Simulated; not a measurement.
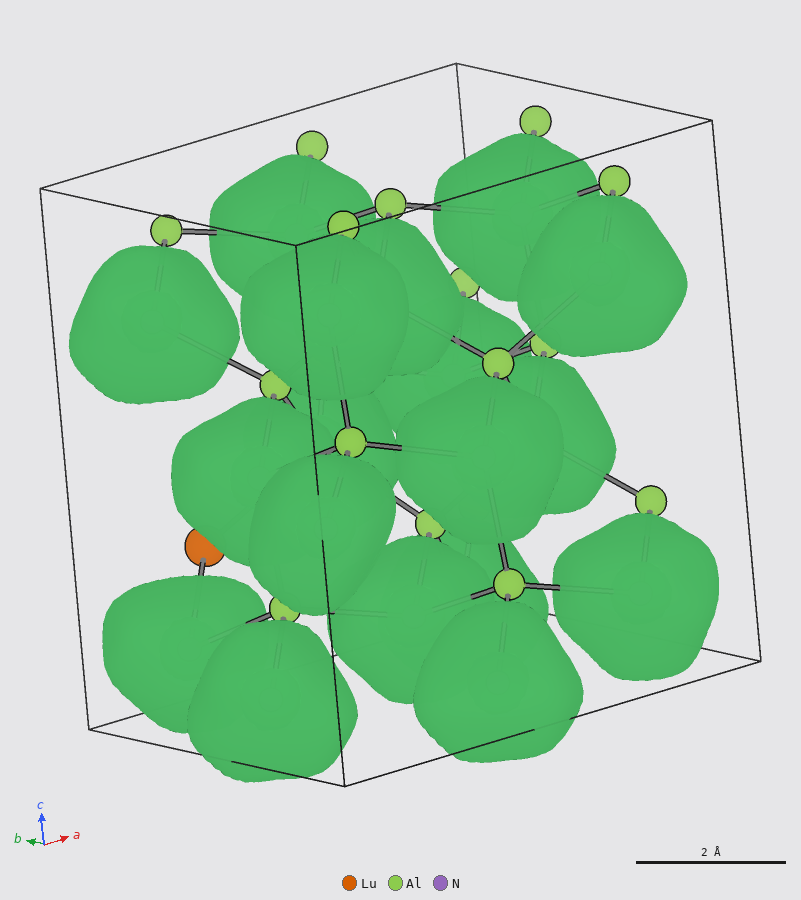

Figure. LuAl$_{17}$N$_{18}$ (cell with a defect). Isosurface of the electron localisation function at 0.65 (green), seen at an oblique angle. Core shells and regions of very low density are left out. Sticks mark near contacts.

The calculation used DFT PBEsol, scalar-relativistic, plane waves, PAW.

In a PAW calculation such maps are meaningful between the atoms, not at the nuclei.

Question: Identify the bonds, lone pairs and shells in this picture.

Answer: At this value the surface marks out 18 regions on N in which the atom's valence shell and bonds are merged, counted in one cell of 36 atoms. Any copies at cell faces, edges or corners count once. Profiles from the grid: Al–N (1.85 Å): the ELF peaks at about 0.90 between the atoms: a polar covalent bond. Lu–N (2.10 Å): the ELF peaks at about 0.80 in the valence shell of N, 0.6 Å from its nucleus, and drops to about 0.20 between the two atoms: no localised pair shows between them.

Question: Does the calculation give a band gap?

Answer: It is gapped, with a Kohn–Sham gap of 4.9 eV at the computed k-points (the band edges may lie off the mesh, which would make the gap smaller).

The PBEsol relaxation behind this (36 atoms in its input) took 22 s (wall time) on 8 threads of Arm Neoverse V1, with a peak memory of 0.67 GiB. Launch command: `dft run input.yaml --threads 8 --pin off --max-ram 16384MiB --backend cpu --events-out ev --progress --plain --runs-dir out`. The host was shared, and the program was a development build.
